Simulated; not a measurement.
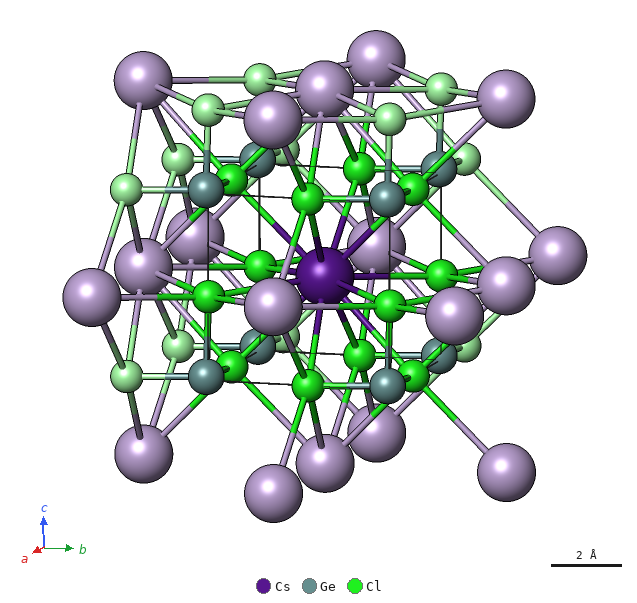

This ball-and-stick model is shown slightly off an axis. Lines trace the edges of the unit cell. Bonded atoms from the next cells complete the picture, in fainter colours.

CsGeCl3, a = 5.490 Å, b = 5.465 Å, c = 5.490 Å, α = 90.20°, β = 89.68°, γ = 89.80°. Strictly the space group is Cm (No. 8, within 0.01 Å). It is a distorted form of a primitive cubic structure, space group Pm-3m (No. 221) within 0.60 Å: cubic perovskite. The initial geometry was a structure listed in the Materials Project. The cell was then strained or its atoms displaced on purpose. An electronic-structure calculation with the program was run on it.

This one geometry was computed with an electronic-structure code (DFT, plane waves, PAW) at three levels of theory: PBE, HSE06 and r2SCAN. It was relaxed with r2SCAN and then strained.

Q: How does the band gap change with the level of theory?

A: PBE: a gap of 2.19 eV, indirect, though the smallest direct gap is only 5 meV larger; r2SCAN: a gap of 2.50 eV, direct; HSE06: a gap of 2.95 eV, direct.

Q: Collect the results in a table.

A:
| level | cutoff (eV) | k-mesh of the run's cell | gap (eV) | pressure (GPa) |
| --- | --- | --- | --- | --- |
| PBE | 420 | 6×6×6 | 2.19 | 0.9 |
| HSE06 | 420 | 4×4×4 | 2.95 | 0.3 |
| r2SCAN | 500 | 6×6×6 | 2.50 | -0.1 |

Gaps are taken on the k-mesh, the band path or extra points of each run.

Wall time of the runs with 5 atoms in the input: PBE single point, 13 s; r2SCAN single point, 26 s; HSE06 single point, 5.7 min. They ran on 4 threads of AMD EPYC (Zen 3). Launch command: `dft run input.yaml --threads 4 --pin off --max-ram 4608MiB --backend cpu --events-out ev --progress --plain --runs-dir out`. This isn't a like-for-like benchmark. The hosts were shared, and the program was a development build.
